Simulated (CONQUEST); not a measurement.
# CsBr: 7 runs along one coordinate

System: CsBr (Fm-3m, 4 atoms in the cell).
Method: Kohn-Sham DFT of a periodic cell, PBE, PseudoDojo NC PBE, no spin polarisation (CONQUEST 1.3).

The 7 runs differ only in the geometry, by an even scaling of the cell at fixed fractional positions. The structure derives from a Materials Project entry.

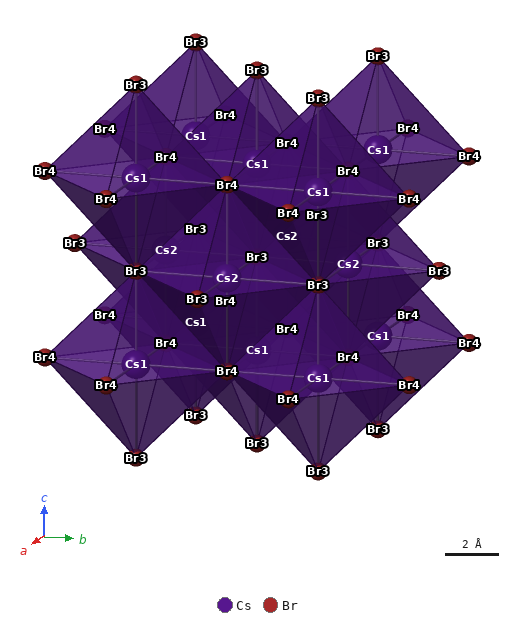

Figure 1. The structure of run 4 (polyhedral view of the cell 2 times as large as that of the calculation, set on its symmetry axes, seen slightly off an axis; polyhedra are completed across the faces of the cell; atoms are numbered from 1 in the order of the input).

**Input of run 4**
```
IO.Title CsBr
IO.Coordinates coords.dat
IO.FractionalAtomicCoords T
IO.Iprint 2
IO.Iprint_init 1
General.NumberOfSpecies 2
General.PseudopotentialType hamann
AtomMove.TypeOfRun static
AtomMove.FullStress T
Grid.PointsAlongX 60
Grid.PointsAlongY 60
Grid.PointsAlongZ 72
DM.SolutionMethod diagon
Diag.MPMesh T
Diag.GammaCentred T
Diag.MPMeshX 5
Diag.MPMeshY 5
Diag.MPMeshZ 4
Diag.kT 0.00183747
minE.SCTolerance 1e-6
SC.MaxIters 100
IO.AtomChargeOutput T
%block ChemicalSpeciesLabel
1 132.910 Cs
2 79.900 Br
%endblock
```

Command:
```bash
Conquest
```

Lattice vectors (Å) and fractional positions of run 4:
```
   5.177485    0.000000    0.000000
   0.000000    5.177485    0.000000
   0.000000    0.000000    7.322070
Cs  0.000000  0.000000  0.000000
Cs  0.500000  0.500000  0.500000
Br  0.000000  0.000000  0.500000
Br  0.500000  0.500000  0.000000
```

Run 6 has the same physical settings and fractional positions; its lattice vectors (Å) are:
```
   5.245618    0.000000    0.000000
   0.000000    5.245618    0.000000
   0.000000    0.000000    7.418424
```

**Results, with one run withheld**

```tsv
run	volume per atom (Å³)	free energy per atom, from the lowest run given (meV)	pressure (GPa)	gap on the mesh (eV)
1	46.125	11.47	1.06	4.54
2	47.107	5.77	0.79	4.47
3	48.088	2.15	0.44	4.41
4	49.070	0.33	0.14	4.36
5	50.051	0.00	−0.06	4.30
6	51.032	?	?	?
7	52.014	3.48	−0.45	4.20
```

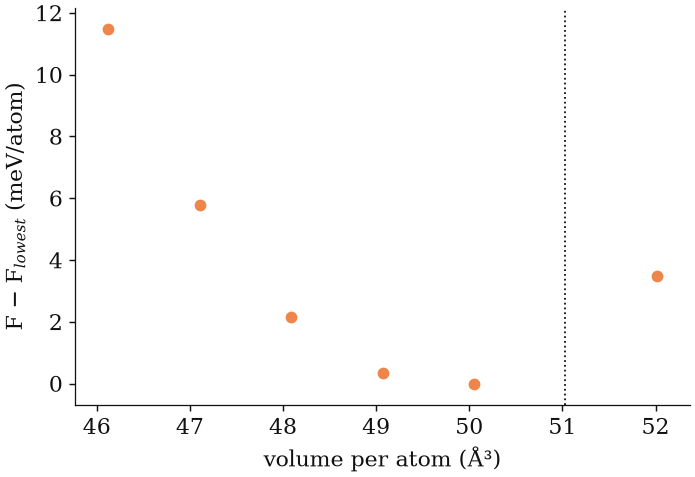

Figure 2. Free energy per atom of the runs given; the dotted line marks run 6.

What should run 6 give?

A cubic polynomial in V^(−2/3) (the Birch–Murnaghan form), fitted to the 6 runs given, misses them by at most 0.03 meV per atom. With x = V^(−2/3) − 0.07501 Å⁻², it reads F = 0.83889 + 1661.4 x + 7.8704e+05 x² + 7.4665e+06 x³ (meV per atom). At run 6 it gives 1.14 meV per atom, and the run itself gives 1.17. The slope of the fit gives a pressure −dF/dV of −0.29 GPa there, and the run prints −0.30 GPa. The fit has its minimum at 49.739 Å³ per atom, where V d²F/dV² gives 11.9 GPa: the bulk modulus at this level, since symmetry fixes the shape and the positions. The gap on the mesh goes, without turning, from 4.54 eV in run 1 to 4.20 eV in run 7; run 6 has 4.25 eV. These are gaps of this functional on this mesh, which can miss the band edges; they aren't the measured gap.

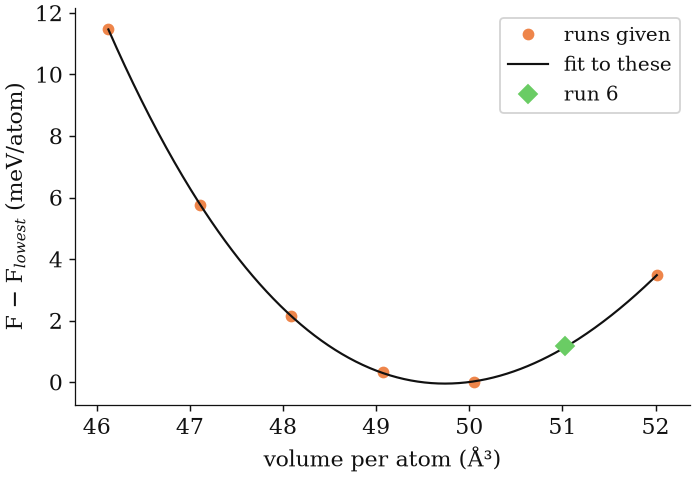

Figure 3. The fit and the withheld run.

**Some lines of the output (run 6)**
```
[...]
      Using Fermi-Dirac smearing
          DFT Total Energy                 :       -78.447617621197821 Ha
          DFT Total Energy                 :       -78.464552288279066 Ha
          DFT Total Energy                 :       -78.464713449025965 Ha
          DFT Total Energy                 :       -78.464754956606328 Ha
          DFT Total Energy                 :       -78.464755916939296 Ha
          DFT Total Energy                 :       -78.464755924495108 Ha
          DFT Total Energy                 :       -78.464755930592929 Ha
      |* DFT total energy        =       -78.464755930592929 Ha
    force: Average pressure:     -0.29718491 GPa
```

Notes: With a small basis of atomic orbitals these values can differ much from converged plane-wave results.

Run times: 7 timed runs behind this (PBE equation of state) needed 52 to 57 s of wall time each (median 54 s), on one thread of AMD EPYC 9B45 (Zen 5). The hosts were shared, so the times are rough.
